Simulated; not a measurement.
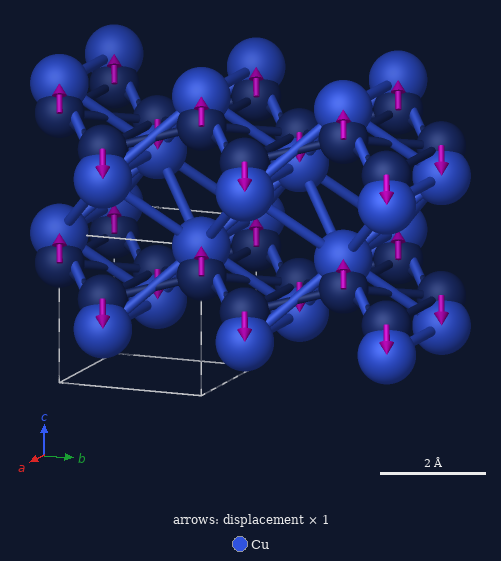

This is a relaxation of a crystal of Cu (set up in P-1). The starting structure is drawn faded, the final one solid; purple arrows show the displacements, at their true length.

Style: ball-and-stick. Shown: the cell of the calculation, repeated 2 × 3 × 2 with one cell outlined, slightly off an axis.

Method: DFT PBE, scalar-relativistic, plane waves, PAW. Set-up: plane-wave cutoff 420 eV; k-point mesh 12 × 12 × 12; occupations gaussian; smearing width 0.15 eV; no spin polarisation; atoms relaxed in a fixed cell; force threshold 0.01 eV/Å; at most 80 steps.

### What happened in the run?

After 4 accepted moves (5 points after the start) the energy has fallen by 8.827 eV per cell of the calculation. The largest force component goes from 20 to 0.0052 eV/Å. 1 step only repeated the SCF at the same geometry. The largest moves, 0.60 Å, are those of Cu atoms. The cell doesn't change. Some distances before and after: Cu–Cu 3.604 → 2.501 Å, Cu–Cu 1.551 → 2.502 Å, Cu–Cu 3.402 → 2.501 Å, Cu–Cu 3.156 → 2.502 Å. New near contacts form: Cu–Cu (3.16 → 2.50 Å), Cu–Cu (3.40 → 2.50 Å), Cu–Cu (3.60 → 2.50 Å). Bond angles that change, for instance: Cu–Cu–Cu 150.4° → 107.7°, Cu–Cu–Cu 114.1° → 72.3°, Cu–Cu–Cu 140.8° → 107.7°. The space group (tolerance 0.01 Å) goes from P-1 (No. 2) to I4/mmm (No. 139).

Time and hardware: the PBE relaxation behind this (2 atoms in its input) took 2.4 min (wall time) on one thread of Arm Neoverse V2, with a peak memory of 0.63 GiB. Launch command: `dft run input.yaml --threads 1 --pin off --max-ram 2560MiB --backend cpu --events-out ev --progress --plain --runs-dir out`. The host was shared, so the time is rough. The program was a development build.
